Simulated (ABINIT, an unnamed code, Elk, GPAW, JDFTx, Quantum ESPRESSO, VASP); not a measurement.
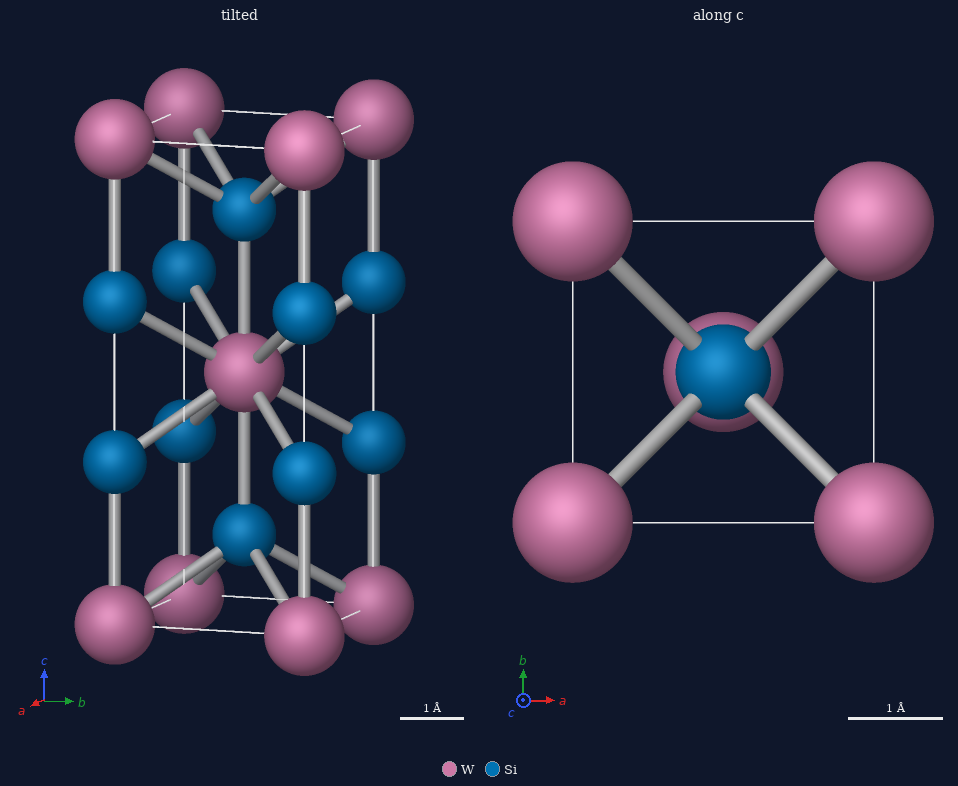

Si₂W, space group I4/mmm (No. 139), a = 3.214 Å, b = 3.214 Å, c = 7.830 Å, α = 90.00°, β = 90.00°, γ = 90.00° (13.48 Å³/atom). A ball-and-stick rendering, viewed slightly off an axis and along the c axis. The frame is the conventional unit cell; atoms at its boundary are shown with their periodic copies. The cell is a structure as deposited in the Crystallography Open Database.

The cell was scaled uniformly, at fixed shape and fractional positions, in eight programs or potential sets. Alike in all runs: functional PBE; k mesh 12 × 12 × 12 on the run's cell of 3 atoms; occupations fermi-dirac, width 0.05 eV; no spin polarisation; no spin-orbit coupling.

Energies from Elk (all-electron):

| volume (Å³/atom) | E − E(lowest point) (meV/atom) |
| --- | --- |
| 12.670 | 58.70 |
| 12.939 | 30.30 |
| 13.209 | 11.70 |
| 13.479 | 1.89 |
| 13.748 | 0.00 |
| 14.018 | 5.23 |
| 14.287 | 16.85 |

> Fit a third-order Birch-Murnaghan equation of state to these points.

V0 = 13.68 Å³/atom, B0 = 220 GPa and B0′ = 4.4. V0 lies 1.5 % above the volume of the cell as given.

The same fit in all programs:

| program | V0 (Å³/atom) | B0 (GPa) | B0′ |
| --- | --- | --- | --- |
| Elk (all-electron) | 13.68 | 220 | 4.4 |
| Quantum ESPRESSO (SSSP 1.3 efficiency) | ? | ? | ? |
| unnamed-code LAPW (all-electron) | 13.67 | 220 | 4.4 |
| ABINIT (JTH PAW PBE v2.0) | 13.68 | 221 | 4.4 |
| JDFTx (PseudoDojo 0.5 standard) | 13.68 | 221 | 4.4 |
| GPAW (PAW data 1.2.1) | 13.71 | 222 | 4.4 |
| VASP (PBE potentials, release 64 W_sv, Si) | 13.68 | 221 | 4.4 |
| unnamed code (unnamed-code PAW soft_1) | 13.68 | 221 | 4.4 |

> Estimate the row of Quantum ESPRESSO (SSSP 1.3 efficiency).

V0 = 13.68 Å³/atom, B0 = 221 GPa and B0′ = 4.4. The other rows span 13.67 to 13.71 Å³/atom and 220 to 222 GPa.

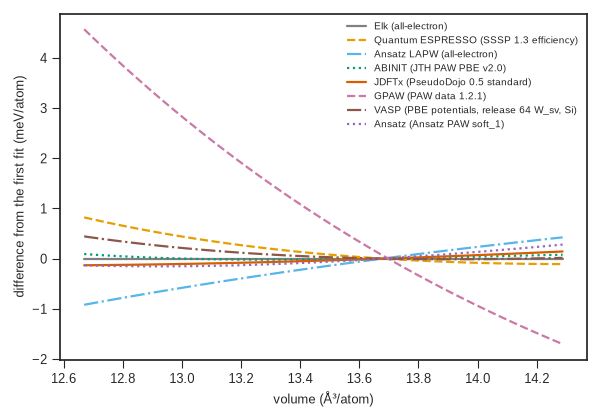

Each fitted curve, counted from its own minimum, less that of Elk (all-electron). With one functional throughout, the spread comes from potentials, basis sets and numerical settings; B0′ is uncertain by a few tenths over so narrow a range.

Caveat: the cell was scaled at fixed shape and fractional positions, which overstates the stiffness of a crystal with free parameters, most of all of layers and chains; spin-orbit coupling is left out, which matters for W, if less for volumes and forces than for levels.

Wall time of the runs with 3 atoms in the input, where recorded: PBE equation of state in the unnamed code (2 runs), 36 s to 6.8 min each on 1 to 2 threads. The hosts were shared with other jobs. The unnamed code was a development build. Quantum ESPRESSO was version 7.5.
